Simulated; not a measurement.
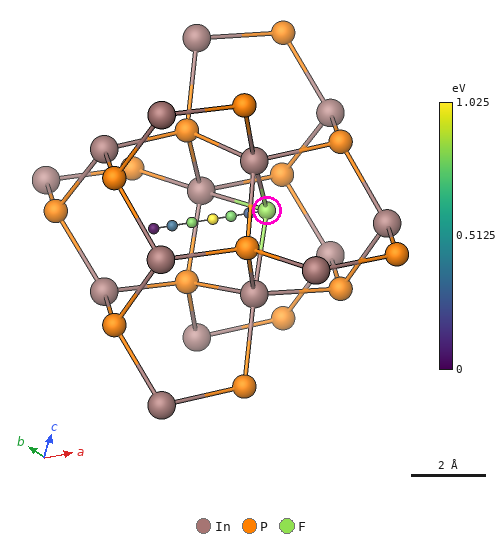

A search for the minimum-energy path of a defect cell of composition In6P6F (cell charge −1) (13 atoms in the cell) by the nudged elastic band. Images are numbered from 0 (start) to 6 (end). The start is drawn whole; smaller spheres mark the moving atoms (F) in the later images, joined by lines and coloured by the energy of the image relative to the start. A ball-and-stick model of the atoms within 5.9 Å of the middle of the path, seen slightly off an axis. The moving atom is ringed, with any periodic copies. Bonds to atoms that aren't drawn are left out.

The calculation used DFT PBEsol, scalar-relativistic, plane waves, PAW.

Input
```yaml
crystal:
  lattice:
    - [0.0, 0.0, 6.8109863101]
    - [0.0, 7.185734029, 0.0]
    - [-6.223028214, -3.5928670145, 0.0]
  atoms:
    - { symbol: In, position: [0.4999947712, 0.3290818977, 0.329082438] }
    - { symbol: In, position: [0.4999986191, 1.0000026345, 0.670926611] }
    - { symbol: In, position: [0.4999943098, 0.6709230797, 1.0000030704] }
    - { symbol: In, position: [0.0015100988, 0.6920589635, 0.6920587112] }
    - { symbol: In, position: [0.0015103758, 0.3079345207, 0.9999969296] }
    - { symbol: In, position: [0.0015168088, 0.9999970108, 0.3079286734] }
    - { symbol: P, position: [0.8708082737, 0.3501373649, 0.3501370347] }
    - { symbol: P, position: [0.8708118263, 0.9999973655, 0.64985727] }
    - { symbol: P, position: [0.8708073375, 0.6498580236, 0.999996835] }
    - { symbol: P, position: [0.3750027435, 0.6601191197, 0.6601193802] }
    - { symbol: P, position: [0.3750023809, 0.3398852985, 1.0000031309] }
    - { symbol: P, position: [0.3750063983, 1.0000027892, 0.3398892577] }
    - { symbol: F, position: [0.1352170275, 2.015e-06, 2.4447e-06] }
total_charge: -1
basis:
  ecutwfc: 420
  xc_grid: 2
kpoints:
  mp_grid: { grid: [2, 2, 2], shift: [0.0, 0.0, 0.0] }
hamiltonian:
  xc: pbesol
scf:
  occupations: { method: gaussian, width: 0.02 }
output:
  forces: true
neb:
  images: 5
  f_tol: 0.05
  max_iterations: 70
  order_check: false
  final_atoms:
    - { symbol: In, position: [0.5015103758, 0.3079375911, 0.3079345207] }
    - { symbol: In, position: [0.5015100988, 1.0000002522, 0.6920589635] }
    - { symbol: In, position: [0.5015168088, 0.6920683373, 0.9999970108] }
    - { symbol: In, position: [-5.6902e-06, 0.6709200093, 0.6709230797] }
    - { symbol: In, position: [-1.3809e-06, 0.3290760235, 1.0000026345] }
    - { symbol: In, position: [-5.2288e-06, 0.9999994597, 0.3290818977] }
    - { symbol: P, position: [0.8750023809, 0.3398821676, 0.3398852985] }
    - { symbol: P, position: [0.8750027435, 0.9999997395, 0.6601191197] }
    - { symbol: P, position: [0.8750063983, 0.6601135315, 1.0000027892] }
    - { symbol: P, position: [0.3708073375, 0.6498611886, 0.6498580236] }
    - { symbol: P, position: [0.3708118263, 0.3501400956, 0.9999973655] }
    - { symbol: P, position: [0.3708082737, 1.0000003302, 0.3501373649] }
    - { symbol: F, position: [-0.3647829725, -4.297e-07, 2.015e-06] }
```

Run as
```bash
dft run input.yaml --threads 4 --pin off --max-ram 8192MiB --backend cpu --events-out ev --progress --plain --runs-dir out
```

Q: What moves, how far, and at what cost in energy?

A: The F atom travels furthest, 3.41 Å from end to end, along −a, on a straight line. At the highest image its nearest neighbour (In) is 2.32 Å away, against 2.39 Å at the start, and the surrounding atoms stand up to 0.15 Å off the mean of their end positions. The two ends have the same energy, and the highest point, image 3, lies 1.02 eV above the start. The band is converged.

Limits of the set-up: the periodic images lie only 6.8 Å apart, so the values are limited by the cell's size; the cell is charged, on a uniform background, and energies carry no finite-size correction.

Cost: 79 s on 4 threads of Intel(R) Xeon(R) CPU @ 2.80GHz (Skylake/Cascade Lake), on a shared host, peak memory 1.4 GiB.
